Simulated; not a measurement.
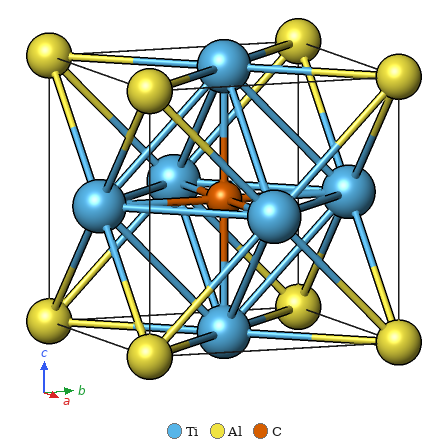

System: Ti₃AlC, space group Pm-3m (No. 221). The picture shows the conventional cell.

Input of the run:
```
crystal:
  lattice:
    - [4.0817438016, 0.0, 0.0]
    - [0.0, 4.0817438016, 0.0]
    - [0.0, 0.0, 4.0817438016]
  atoms:
    - { symbol: Ti, position: [0.5, 0.5, 0.0] }
    - { symbol: Ti, position: [0.5, 0.0, 0.5] }
    - { symbol: Ti, position: [0.0, 0.5, 0.5] }
    - { symbol: Al, position: [0.0, 0.0, 0.0] }
    - { symbol: C, position: [0.5, 0.5, 0.5] }
basis:
  ecutwfc: 420
kpoints:
  mp_grid: { grid: [10, 10, 10] }
hamiltonian:
  xc: pbesol
scf:
  occupations: { method: fermi_dirac, width: 0.15 }
output:
  eigenvalues: true
phonons:
  method: dfpt
  eigenvectors: true
```

Launched with:
```bash
dft run input.yaml --threads 2 --pin off --max-ram 7168MiB --backend cpu --events-out ev --progress --plain --runs-dir out
```

Calculation: harmonic phonon frequencies at the zone centre with atoms at rest in the given cell, without the long-range term of polar modes, the three translations left out, imaginary frequencies are negative; plane waves with PAW datasets, Γ-centred k mesh. Level: PBEsol, no spin polarisation.

- wave cutoff: 420 eV
- k mesh: 10×10×10
- occupations: Fermi–Dirac
- smearing width: 0.15 eV
- pressure: 8 GPa
- phonon method: linear response

Predict the zone-centre optical phonon frequencies (the three acoustic modes are left out).

No frequency is imaginary, so the structure is stable to these displacements (zone-boundary modes weren't tested here). The highest mode lies at 752.3 cm⁻¹. The optical modes lie at 238.6 (×3), 276.3 (×3), 281.2 (×3), 752.3 (×3) cm⁻¹.

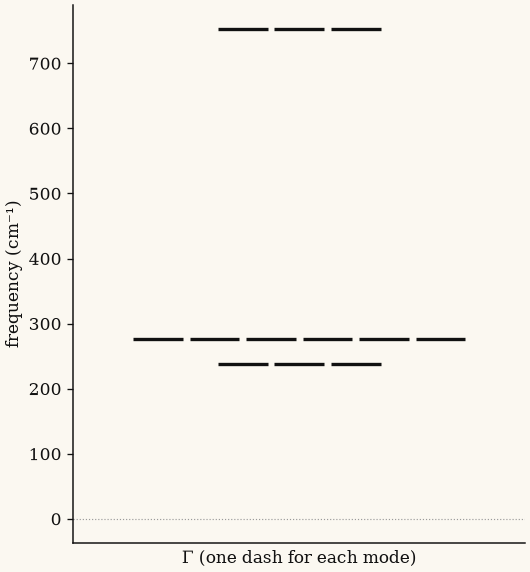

Limits of the calculation: metal sensitive to the k mesh.

Timing: the PBEsol phonon run behind this took 52 s of wall time on 2 threads of Intel Xeon 6975P-C (Granite Rapids), with a peak memory of 1.8 GiB. The host was shared, and the program was a development build.
